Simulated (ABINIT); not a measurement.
Input of the run:

```
ndtset 2

pp_dirpath "./"
pseudos "Zr.upf, Se.upf"

acell 3.798 3.798 6.192 Angstrom
rprim
     1.0000000000     0.0000000000     0.0000000000
    -0.5000000000     0.8660254038     0.0000000000
     0.0000000000     0.0000000000     1.0000000000
ntypat 2
znucl 40 34
natom 3
typat 1 2 2
xred
     0.0000000000     0.0000000000     0.0000000000
     0.6666666667     0.3333333333     0.7500000000
     0.3333333333     0.6666666667     0.2500000000

ecut 43.0

ixc 11

occopt 3
tsmear 0.05 eV

nstep 100

iomode 3
prtwf 0
prteig 0
prtebands 0
enunit 1
prtden1 1

kptopt1 1
ngkpt1 6 6 4
nshiftk1 1
shiftk1 0.0 0.0 0.0
nband1 27
tolvrs1 1.0e-10

iscf2 -2
getden2 1
nband2 33
nbdbuf2 4
tolwfr2 1.0e-11
kptopt2 -7
ndivsm2 5
prteig2 1
prtvol2 -3
kptbounds2
     0.0000000000     0.0000000000     0.0000000000
     0.5000000000     0.0000000000     0.0000000000
     0.3333333333     0.3333333333     0.0000000000
     0.0000000000     0.0000000000     0.0000000000
     0.0000000000     0.0000000000     0.5000000000
     0.5000000000     0.0000000000     0.5000000000
     0.3333333333     0.3333333333     0.5000000000
     0.0000000000     0.0000000000     0.5000000000
```

System: CdI2-type ZrSe2, space group P-3m1 (No. 164), 3 atoms in the cell.

ABINIT 10.8.3 (patched build); PBE, PseudoDojo NC SR PBE v0.4.1 standard, no spin polarisation, no spin-orbit coupling, 6×6×4 k mesh, 1170 eV cutoff, Fermi-Dirac smearing of 0.05 eV.

What will the band structure look like? The path is Γ–M–K–Γ–A–L–H–A.

The bands leave a gap. The gap along this path is 0.35 eV and indirect, from the valence-band top between Γ and M to the conduction-band bottom at L; the smallest direct gap is 1.03 eV, at Γ. At Γ the top valence band lies only 0.01 eV lower. The top valence band spans 2.0 eV and the lowest conduction band 1.4 eV. The direct gaps are 1.23 eV at A, 1.93 eV at M and 1.03 eV at Γ.

Spin-orbit coupling is left out, which matters for Se. LDA, GGA and most meta-GGA functionals understate gaps.

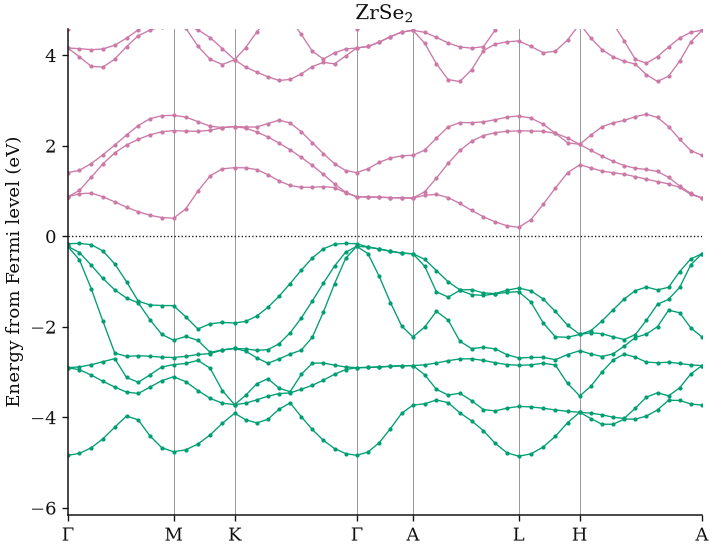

Band structure. Energies are counted from the Fermi level. The path runs straight from each named point to the next.

The PBE band structure behind this (3 atoms in its input) needed 8 min (wall time) on one thread of Arm Neoverse V2. Launch command: `abinit run.abi > log 2>&1`. The host was shared with other jobs, which can slow a run.
